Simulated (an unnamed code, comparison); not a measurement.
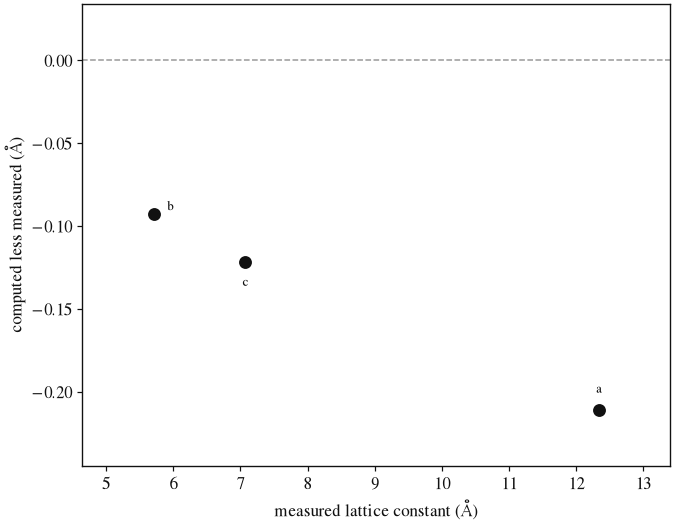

The plot gives the computed comparison of calculated and measured values of the lattice constant for BaY₂ZnO₅, space group Pnma (No. 62). The deviations are plotted against the measured values.

Computed with the unnamed code: density functional and related methods for the ideal system with static nuclei, beside a published experiment.

```json
{"setting": "method", "value": "LDA"}
{"setting": "wave cutoff", "value": "420 eV"}
{"setting": "k mesh", "value": "2x4x4"}
```

The measurement: x-ray powder Rietveld refinement; powder.

Q: How well does the calculation follow the measurement?

A: The mean deviation, computed less measured, is −0.14 Å and the mean absolute deviation 0.14 Å; every computed value is too low.

Q: Which value is missed most?

A: The largest miss is that of a: 12.13 computed against 12.34 Å measured.

Notes kept with the whole set of runs made for this paper; some concern runs or levels that aren't shown here:
- Cells, moduli and phonons were computed without spin-orbit coupling.

The computed values:

```json
{"value": "c", "computed lattice constant (Å)": "6.95", "measured": "7.07"}
{"value": "a", "computed lattice constant (Å)": "12.13", "measured": "12.34"}
{"value": "b", "computed lattice constant (Å)": "5.62", "measured": "5.71"}
```

Run times: 6 of the runs behind this (unnamed code; inputs of 36 atoms) took 20 s to 6.1 min of wall time each (median 4.1 min), on 8 threads of Arm Neoverse V2. For example: LDA cell relaxation, 4.7 min. Launch command: `dft run input.yaml --threads 8 --pin off --max-ram 22528MiB --backend cpu --events-out ev --progress --plain --runs-dir out`. The hosts were shared with other jobs. The unnamed code was a development build.
